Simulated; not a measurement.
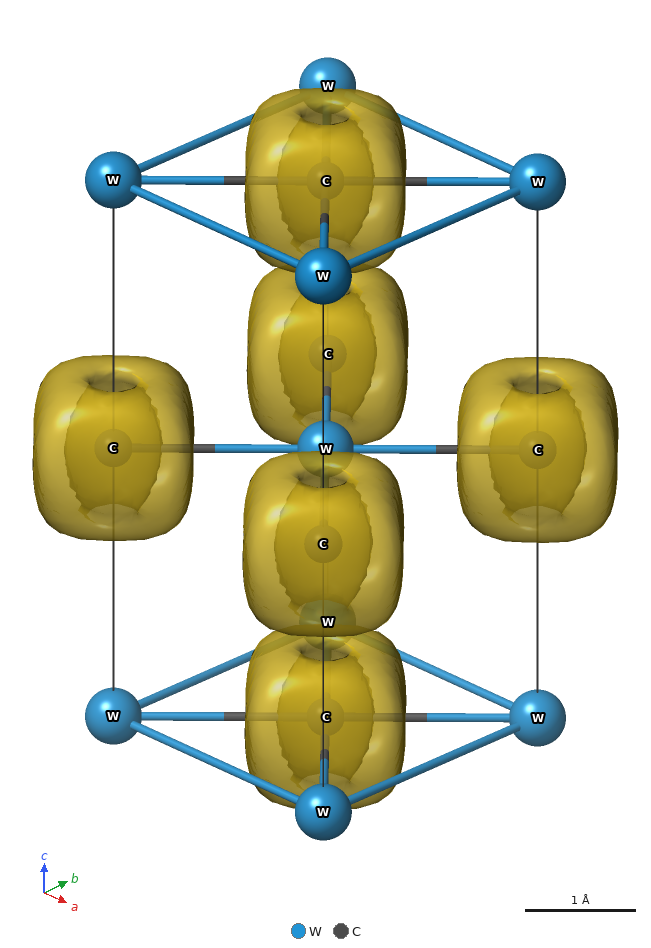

Figure. WC. Isosurface of the ELF at 0.65 (yellow), seen at an oblique angle. Only the valence region is drawn (cores and ρ < 0.01 e/Å³ removed). Sticks mark near contacts.

Space group I4/mmm; a cell that goes back to a database of computed crystals (as listed there, or changed since), not necessarily the ambient phase; computed pressure about 83 GPa in this cell.

Computed with DFT PBEsol, scalar-relativistic, plane waves, PAW.

Core electrons are frozen (PAW), and the valence fields are smoothed inside the atomic spheres.

Identify the bonds, lone pairs and shells in this picture.

The ELF exceeds this value in two regions wrapped around C (the valence shell of each), counted in one cell of 4 atoms. Any copies at cell faces, edges or corners count once. Profiles from the grid: W–C (1.94 Å): the ELF peaks at about 0.75 in the valence shell of C, 0.6 Å from its nucleus, and drops to about 0.30 between the two atoms. W–W (2.74 Å): the ELF is about 0.30 at the midpoint.

Cost: the PBEsol single point behind this (2 atoms in its input) took 31 s of wall time on one thread of Arm Neoverse V1, with a peak memory of 0.58 GiB. Launch command: `dft run input.yaml --threads 1 --pin off --max-ram 2560MiB --backend cpu --events-out ev --progress --plain --runs-dir out`. The host was shared, and the program was a development build.
